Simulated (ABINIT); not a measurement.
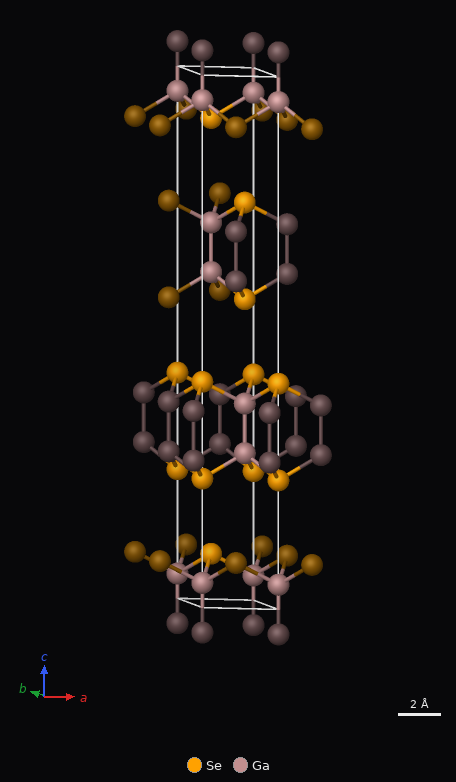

Figure 1. The structure (ball-and-stick view of the cell 3 times as large as that of the calculation, set on its symmetry axes, seen slightly off an axis; neighbours outside the cell are drawn fainter). An atom can appear more than once, as a periodic image. Near neighbours in the periodic cell (some may lie outside the picture): Se has 3 Ga at 2.47 Å; Ga has 1 Ga at 2.44 Å and 3 Se at 2.47 Å.

## Run report: GaSe, band-structure run (part 1 of 3)

- system: GaSe (R3m, 4 atoms in the cell)
- method: Kohn-Sham DFT of a periodic cell, r2SCAN, JTH PAW PBE v2.0, no spin polarisation (ABINIT 10.8.3)

The structure derives from a Materials Project entry.

## Output
```
.Version 10.8.3 of ABINIT
 DATASET    1 : space group R3 m (#160); Bravais hR (rhombohedral)
================================================================================
 Values of the parameters that define the memory need for DATASET  1.
     intxc =       0    ionmov =       0      iscf =      17    lmnmax =      18
     lnmax =       6     mgfft =      72  mpssoang =       3    mqgrid =    3001
     natom =       4  nloc_mem =       2    nspden =       1   nspinor =       1
    nsppol =       1      nsym =       6    n1xccc =       1    ntypat =       2
    occopt =       3   xclevel =       2
       mpw =        3123          nfft =      373248          nkpt =          44
 PAW method is used; the additional fine FFT grid is defined by:
   mgfftf=       100    nfftf =   1000000
================================================================================
================================================================================

 DATASET    2 : space group R3 m (#160); Bravais hR (rhombohedral)
================================================================================
 Values of the parameters that define the memory need for DATASET  2.
     intxc =       0    ionmov =       0      iscf =      -2    lmnmax =      18
     lnmax =       6     mgfft =      72  mpssoang =       3    mqgrid =    3001
     natom =       4  nloc_mem =       2    nspden =       1   nspinor =       1
    nsppol =       1      nsym =       6    n1xccc =       1    ntypat =       2
    occopt =       3   xclevel =       2
       mpw =        3110          nfft =      373248          nkpt =          22
 PAW method is used; the additional fine FFT grid is defined by:
   mgfftf=       100    nfftf =   1000000
================================================================================
================================================================================

--------------------------------------------------------------------------------
------------- Echo of variables that govern the present computation ------------
--------------------------------------------------------------------------------
 -outvars: echo values of preprocessed input variables --------
            acell      1.6957059592E+01  1.6957059592E+01  1.6957059592E+01 Bohr
              amu      7.89600000E+01  6.97230000E+01
             ecut      2.00000000E+01 Hartree
           getden1          0
           getden2          1
          getkden1          0
          getkden2          1
             iscf1         17
             iscf2         -2
              ixc     -497498
           jdtset        1    2
           kptopt1          1
           kptopt2         -2
         kptrlatt        7    0    0      0    7    0      0    0    7
          kptrlen1     4.99251728E+01
          kptrlen2     3.00000000E+01
            natom           4
            nband1         23
            nband2         29
           nbdbuf1          0
           nbdbuf2          4
           ndtset           2
           ndivsm1          0
           ndivsm2          8
            ngfft          72      72      72
          ngfftdg         100     100     100
             nkpt1         44
             nkpt2         22
            nstep         100
             nsym           6
           ntypat           2
           occopt           3
        pawecutdg      4.00000000E+01 Hartree
         pawxcdev           0
        prtebands           0
           prteig1          0
           prteig2          1
          prtkden           1
           prtvol1          0
           prtvol2         -3
            prtwf           0
            rprim      2.1030083400E-01  1.2141724310E-01  9.7006773590E-01
                      -2.1030083400E-01  1.2141724310E-01  9.7006773590E-01
                       0.0000000000E+00 -2.4283448620E-01  9.7006773590E-01
           shiftk1     0.00000000E+00  0.00000000E+00  0.00000000E+00
           shiftk2     5.00000000E-01  5.00000000E-01  5.00000000E-01
          spgroup         160
           tolvrs1     1.00000000E-07
           tolvrs2     0.00000000E+00
           tolwfr1     0.00000000E+00
           tolwfr2     1.00000000E-11
           tsmear      1.83746611E-03 Hartree
            typat      1  1  2  2
          usekden           1
           useylm           1
           xangst     -8.8507315322E-17 -1.1065719635E-16  1.5041057750E+01
                       1.1456841139E-16  8.0783140278E-17  1.9785928907E+01
                      -9.7344651589E-17 -8.0885826971E-17  2.4900822440E+01
                       1.7049905007E-17  1.9200948306E-18  1.2224906601E+00
            xcart     -1.6725458610E-16 -2.0911179495E-16  2.8423479792E+01
                       2.1650292021E-16  1.5265801072E-16  3.7389986782E+01
                      -1.8395473133E-16 -1.5285206044E-16  4.7055734721E+01
                       3.2219650936E-17  3.6284533656E-18  2.3101725391E+00
             xred      5.7597467000E-01  5.7597467000E-01  5.7597467000E-01
                       7.5767237000E-01  7.5767237000E-01  7.5767237000E-01
                       9.5353952000E-01  9.5353952000E-01  9.5353952000E-01
                       4.6813440000E-02  4.6813440000E-02  4.6813440000E-02
            znucl       34.00000   31.00000

================================================================================

 chkinp: Checking input parameters for consistency, jdtset=   1.

 chkinp: Checking input parameters for consistency, jdtset=   2.

================================================================================
== DATASET  1 ==================================================================

--- !DatasetInfo
iteration_state: {dtset: 1, }
dimensions: {natom: 4, nkpt: 44, mband: 23, nsppol: 1, nspinor: 1, nspden: 1, mpw: 3123, }
cutoff_energies: {ecut:  20.0, pawecutdg:  40.0, }
electrons: {nelect:   3.80000000E+01, charge:   0.00000000E+00, occopt:   3.00000000E+00, tsmear:   1.83746611E-03, }
meta: {optdriver: 0, ionmov: 0, optcell: 0, iscf: 17, paral_kgb: 0, }
...

 Real(R)+Recip(G) space primitive vectors, cartesian coordinates (Bohr,Bohr^-1):
 R(1)=  3.5660838  2.0588794 16.4494964  G(1)=  0.1402098  0.0809502  0.0202640
 R(2)= -3.5660838  2.0588794 16.4494964  G(2)= -0.1402098  0.0809502  0.0202640
 R(3)=  0.0000000 -4.1177589 16.4494964  G(3)=  0.0000000 -0.1619004  0.0202640
 Unit cell volume ucvol=  7.2464669E+02 bohr^3
 Angles (23,13,12)=  2.42799649E+01  2.42799649E+01  2.42799649E+01 degrees

 Coarse grid specifications (used for wave-functions):

 getcut: wavevector=  0.0000  0.0000  0.0000  ngfft=  72  72  72
         ecut(hartree)=     20.000   => boxcut(ratio)=   2.10934

 Fine grid specifications (used for densities):

 getcut: wavevector=  0.0000  0.0000  0.0000  ngfft= 100 100 100
         ecut(hartree)=     40.000   => boxcut(ratio)=   2.07195

--- Pseudopotential description ------------------------------------------------
- pspini: atom type   1  psp file is ./Se.GGA_PBE-JTH.xml
 Pseudopotential format is: paw10
 basis_size (lnmax)=  4 (lmn_size=  8), orbitals=   0   0   1   1
 Spheres core radius: rc_sph= 2.21132333
 Shapefunction is BESSEL type: shapef(r,l)=aa(1,l)*jl(q(1,l)*r)+aa(2,l)*jl(q(2,l)*r)
 Radius for shape functions =  2.00656599
 Compensation charge density is not taken into account in XC energy/potential

- pspini: atom type   2  psp file is ./Ga.GGA_PBE-JTH.xml
 Pseudopotential format is: paw10
 basis_size (lnmax)=  6 (lmn_size= 18), orbitals=   0   0   1   1   2   2
 Spheres core radius: rc_sph= 2.10359248
 Shapefunction is BESSEL type: shapef(r,l)=aa(1,l)*jl(q(1,l)*r)+aa(2,l)*jl(q(2,l)*r)
 Radius for shape functions =  1.80829011
 Compensation charge density is not taken into account in XC energy/potential

   4.16576358E+03                                ecore*ucvol(ha*bohr**3)
--------------------------------------------------------------------------------

================================================================================

--- !BeginCycle
iteration_state: {dtset: 1, }
solver: {iscf: 17, nstep: 100, nline: 4, wfoptalg: 10, }
tolerances: {tolvrs: 1.00E-07, }
...

     iter   Etot(hartree)      deltaE(h)  residm     nres2
 ETOT  1  -143.30322429540    -1.433E+02 7.212E-02 1.670E+01
 ETOT  2  -143.17894785749     1.243E-01 3.375E-03 4.188E+00
 ETOT  3  -143.17993499814    -9.871E-04 1.611E-03 3.022E-01
 ETOT  4  -143.18008856430    -1.536E-04 1.673E-03 3.109E-02
 ETOT  5  -143.18011878364    -3.022E-05 9.375E-05 6.480E-03
 ETOT  6  -143.18013452553    -1.574E-05 6.564E-05 1.674E-03
 ETOT  7  -143.18013684205    -2.317E-06 2.555E-05 3.776E-04
 ETOT  8  -143.18013799665    -1.155E-06 2.178E-05 1.136E-04
 ETOT  9  -143.18013818041    -1.838E-07 1.241E-05 4.899E-05
 ETOT 10  -143.18013826525    -8.484E-08 1.417E-05 1.178E-05
 ETOT 11  -143.18013828567    -2.042E-08 5.915E-06 2.767E-06
 ETOT 12  -143.18013829169    -6.013E-09 8.966E-06 3.171E-07
 ETOT 13  -143.18013829262    -9.355E-10 5.137E-06 8.009E-08

 At SCF step   13       nres2   =  8.01E-08 < tolvrs=  1.00E-07 =>converged.

Result for kinetic energy density :

--------------------------------------------------------------------------------
 Total kinetic energy density [Ha/Bohr^3]
)     Maximum=    3.2182E-01  at reduced coord.    0.0200    0.9000    0.9100
)     Minimum=    2.4130E-04  at reduced coord.    0.1700    0.1700    0.1700
   Integrated=    1.6570E+01
--------------------------------------------------------------------------------

 Cartesian components of stress tensor (hartree/bohr^3)
  sigma(1 1)= -4.73786731E-06  sigma(3 2)=  0.00000000E+00
  sigma(2 2)= -4.73786461E-06  sigma(3 1)=  0.00000000E+00
  sigma(3 3)= -8.03263251E-06  sigma(2 1)=  0.00000000E+00

--- !ResultsGS
iteration_state: {dtset: 1, }
comment   : Summary of ground state results
lattice_vectors:
- [  3.5660838,   2.0588794,  16.4494964, ]
- [ -3.5660838,   2.0588794,  16.4494964, ]
- [  0.0000000,  -4.1177589,  16.4494964, ]
lattice_lengths: [  16.95706,   16.95706,   16.95706, ]
lattice_angles: [ 24.280,  24.280,  24.280, ] # degrees, (23, 13, 12)
lattice_volume:   7.2464669E+02
convergence: {deltae: -9.355E-10, res2:  8.009E-08, residm:  5.137E-06, diffor: null, }
etotal    :  -1.43180138E+02
entropy   :   0.00000000E+00
fermie    :   6.31893126E-02
cartesian_stress_tensor: # hartree/bohr^3
- [ -4.73786731E-06,   0.00000000E+00,   0.00000000E+00, ]
- [  0.00000000E+00,  -4.73786461E-06,   0.00000000E+00, ]
- [  0.00000000E+00,   0.00000000E+00,  -8.03263251E-06, ]
pressure_GPa:   1.7170E-01
xred      :
- [  5.7597E-01,   5.7597E-01,   5.7597E-01, Se]
- [  7.5767E-01,   7.5767E-01,   7.5767E-01, Se]
- [  9.5354E-01,   9.5354E-01,   9.5354E-01, Ga]
- [  4.6813E-02,   4.6813E-02,   4.6813E-02, Ga]
cartesian_forces: # hartree/bohr
- [ -1.32064726E-20,   5.94816471E-20,   1.78004286E-05, ]
- [ -1.28617895E-20,   4.24618994E-20,   1.30136658E-04, ]
- [  6.82688415E-20,  -2.36084376E-20,  -5.28828957E-04, ]
- [ -4.22005794E-20,  -7.83351089E-20,   3.80891870E-04, ]
force_length_stats: {min:   1.78004286E-05, max:   5.28828957E-04, mean:   2.64414479E-04, }
...

 Integrated electronic density in atomic spheres:
 ------------------------------------------------
 Atom  Sphere_radius  Integrated_density
    1        2.21132          3.98754980
    2        2.21132          3.98498309
    3        2.10359         11.02629940
    4        2.10359         11.02591834

================================================================================

 ----iterations are completed or convergence reached----

 Mean square residual over all n,k,spin=   29.881E-09; max=  51.372E-07
 reduced coordinates (array xred) for    4 atoms
       0.575974670000      0.575974670000      0.575974670000
       0.757672370000      0.757672370000      0.757672370000
       0.953539520000      0.953539520000      0.953539520000
       0.046813440000      0.046813440000      0.046813440000
 rms dE/dt=  5.5025E-03; max dE/dt=  9.3141E-03; dE/dt below (all hartree)
    1       0.000322353258      0.000322353258      0.000322353258
    2      -0.001525521150     -0.001525521150     -0.001525521150
    3       0.009314131379      0.009314131379      0.009314131379
    4      -0.005650318109     -0.005650318109     -0.005650318109

 cartesian coordinates (angstrom) at end:
    1     -0.00000000000000    -0.00000000000000    15.04105775040074
    2      0.00000000000000     0.00000000000000    19.78592890734760
    3     -0.00000000000000    -0.00000000000000    24.90082244000314
    4      0.00000000000000     0.00000000000000     1.22249066010997

 cartesian forces (hartree/bohr) at end:
    1     -0.00000000000000     0.00000000000000     0.00001780042863
    2     -0.00000000000000     0.00000000000000     0.00013013665841
    3      0.00000000000000    -0.00000000000000    -0.00052882895744
    4     -0.00000000000000    -0.00000000000000     0.00038089187041
 frms,max,avg= 1.9191819E-04 5.2882896E-04   0.000E+00  0.000E+00 -3.740E-05 h/b

 cartesian forces (eV/Angstrom) at end:
    1     -0.00000000000000     0.00000000000000     0.00091533484263
    2     -0.00000000000000     0.00000000000000     0.00669189603421
    3      0.00000000000000    -0.00000000000000    -0.02719347835147
    4     -0.00000000000000    -0.00000000000000     0.01958624747463
 frms,max,avg= 9.8688300E-03 2.7193478E-02   0.000E+00  0.000E+00 -1.923E-03 e/A
 length scales= 16.957059592000 16.957059592000 16.957059592000 bohr
              =  8.973289493923  8.973289493923  8.973289493923 angstroms
 Fermi (or HOMO) energy (hartree) =   0.06319   Average Vxc (hartree)=  -0.32720
 Eigenvalues (hartree) for nkpt=  44  k points:
 kpt#   1, nband= 23, wtk=  0.00292, kpt=  0.0000  0.0000  0.0000 (reduced coord)
  -0.53063   -0.52587   -0.52587   -0.52343   -0.52343   -0.52304   -0.52304   -0.51803
  -0.51703   -0.51703   -0.49667   -0.48518   -0.21792   -0.10084   -0.01123   -0.01123
  -0.00704   -0.00704   -0.00340    0.11601    0.14039    0.20011    0.20011
      occupation numbers for kpt#   1
   2.00000    2.00000    2.00000    2.00000    2.00000    2.00000    2.00000    2.00000
   2.00000    2.00000    2.00000    2.00000    2.00000    2.00000    2.00000    2.00000
   2.00000    2.00000    2.00000    0.00000    0.00000    0.00000    0.00000
 prteigrs : prtvol=0 or 1, do not print more k-points.

--- !EnergyTerms
iteration_state     : {dtset: 1, }
comment             : Components of total free energy in Hartree
kinetic             :  1.65696534597336E+01
hartree             :  7.94656778734942E+01
xc                  : -1.51088700303559E+01
Ewald energy        : -7.51316634583631E+01
psp_core            :  5.74868227712814E+00
local_psp           : -1.94884643690055E+02
PAW spherical_terms :  4.01610521387425E+01
internal            : -1.43180111429675E+02
'-kT*entropy'       : -9.80367965190439E-12
total_energy        : -1.43180111429685E+02
total_energy_eV     : -3.89612931485576E+03
...

--- !EnergyTermsDC
iteration_state     : {dtset: 1, }
comment             : '"Double-counting" decomposition of free energy'
band_energy         : -1.36403318731786E+01
Ewald energy        : -7.51316634583631E+01
psp_core            :  5.74868227712814E+00
xc_dc               : -8.30907935914727E+01
PAW spherical_terms :  2.29339683532753E+01
internal            : -1.43180138292611E+02
'-kT*entropy'       : -9.80367965190439E-12
total_energy_dc     : -1.43180138292621E+02
total_energy_dc_eV  : -3.89613004583348E+03
...

--- !EnergyTermsWithPAWCore
iteration_state     : {dtset: 1, }
comment             : 'Components of total free energy, including PAW core contributions'
Total energy        : -8.74957207513384E+03
Total energy DC     : -8.74957210199677E+03
Total energy (eV)   : -2.38087985223516E+05
Total energy DC (eV): -2.38087985954494E+05
...
```

Timing: the r2SCAN band structure behind this (4 atoms in its input) took 46 min of wall time on one thread of Arm Neoverse V1. Command: `abinit run.abi > log 2>&1`. The host was shared with other jobs.
